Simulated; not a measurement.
System: TiO$_{2}$.

The calculation's input:

```
crystal:
  lattice:
    - [-2.97316, 3.287369, 3.287402]
    - [2.97316, -3.287369, 3.287402]
    - [2.97316, 3.287369, -3.287402]
  atoms:
    - { symbol: Ti, position: [0.0, 0.5, 0.0] }
    - { symbol: Ti, position: [0.0, 0.0, 0.5] }
    - { symbol: Ti, position: [0.495245, 0.245245, 0.25] }
    - { symbol: Ti, position: [0.504755, 0.754755, 0.75] }
    - { symbol: O, position: [0.695081, 0.69523, 0.500149] }
    - { symbol: O, position: [0.695081, 0.194932, 0.999851] }
    - { symbol: O, position: [0.804516, 0.749617, 0.054899] }
    - { symbol: O, position: [0.194718, 0.749617, 0.445101] }
    - { symbol: O, position: [0.805282, 0.250383, 0.554899] }
    - { symbol: O, position: [0.304919, 0.805068, 0.000149] }
    - { symbol: O, position: [0.195484, 0.250383, 0.945101] }
    - { symbol: O, position: [0.304919, 0.30477, 0.499851] }
hamiltonian:
  xc: pbe
  pseudopotentials: { kind: paw }
kpoints:
  mp_grid: { grid: [6, 6, 6] }
  band_path:
    path:
      - [[0.0, 0.0, 0.0], [-0.5, 0.0, 0.0], [-0.5, -0.5, 0.5], [0.0, 0.0, 0.0], [0.4544894662, -0.4544894662, -0.4544894662], [-0.25, -0.25, -0.25], [0.0, -0.5, 0.0], [-0.4544894662, -0.5455105338, 0.4544894662], [-0.5, -0.5, 0.5]]
      - [[-0.5, 0.0, 0.0], [-0.25, -0.25, -0.25]]
    npoints: 10
scf:
  occupations: { method: fermi_dirac, width: 0.05 }
  n_extra_bands: 30
output:
  forces: true
  stress: true
  eigenvalues: true
  fatbands: true
  write_density: true
  write_potential: true
  elf: true
  volumetric_format: npy
```

Launched as:

```sh
dft run input.yaml --threads 4 --pin off --max-ram 11264MiB --backend cpu --events-out ev --progress --plain --runs-dir out
```

Below, planes, directions and counts refer to the conventional cell (a = 5.95 Å, b = 6.57 Å, c = 6.57 Å, α = 90.00°, β = 90.00°, γ = 90.00°).

Space group Imma; a cell that goes back to a database of computed crystals (as listed there, or changed since), not necessarily the ambient phase.

Theory: Kohn-Sham DFT of a periodic cell, PBE, built-in PAW.

Q: What will maps of the valence pseudo-density and electron localisation function show?

A: Ti–O (1.94 Å): the density is about 0.74 e/Å³ at the midpoint; the ELF peaks at about 0.80 in the valence shell of O, 0.6 Å from its nucleus, and is about 0.20 at the midpoint (no shared electron pair shows on this line).
Ti–O (2.00 Å): ρ at the midpoint is about 0.62 e/Å³; the ELF peaks at about 0.85 in the valence shell of O, 0.6 Å from its nucleus, and is about 0.20 at the midpoint (no localised pair shows between them).

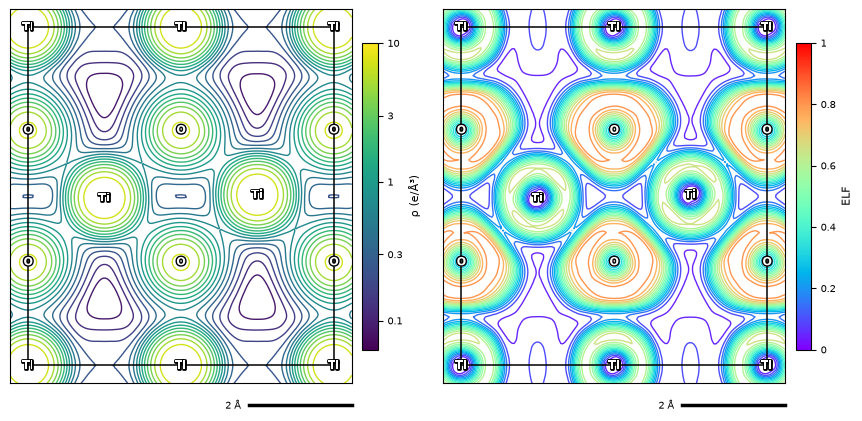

Computed valence pseudo-density and electron localisation function on the (010) plane of the conventional cell, in this order. 

In a PAW calculation such maps are meaningful between the atoms, not at the nuclei.

Run time: the PBE band structure behind this (12 atoms in its input) took 22 s on 4 threads of Arm Neoverse V2, with a peak memory of 0.92 GiB. The host was shared with other jobs. The program was a development build.
